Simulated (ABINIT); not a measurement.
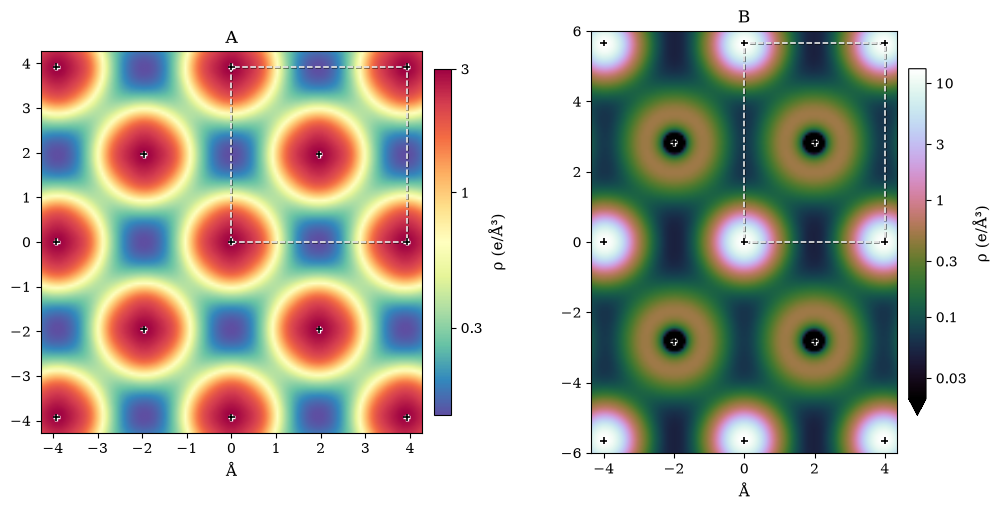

The valence charge density (pseudo) of 2 systems, each on a plane through atoms (crosses mark nuclei in the plane).

The calculation used ABINIT 10.8.3, Kohn-Sham DFT of a periodic cell, RPBE, JTH PAW PBE v2.0.

System 1: Pt, the (010) plane of the conventional cell. Space group Fm-3m; computed pressure about 15 GPa in this cell.

System 2: TePb, the (11̄0) plane of the conventional cell. Space group Pm-3m; a structure from a database of computed crystals, not necessarily the ambient phase.

Question: Which map belongs to which system?

Answer: Panel A is system 1, Pt: the plane holds Pt. Pt–Pt (2.77 Å): ρ is about 0.37 e/Å³ halfway. Panel B is system 2, TePb: the plane holds Pb and Te. Te–Pb (3.47 Å): ρ is about 0.14 e/Å³ halfway.

Cost: of two timed runs behind this (RPBE band structure), the shorter needed 31 s of wall time and the longer 47 s, on one thread of Arm Neoverse V2 or Intel Xeon Platinum 8488C (Sapphire Rapids). The hosts were shared with other jobs, which can slow a run.
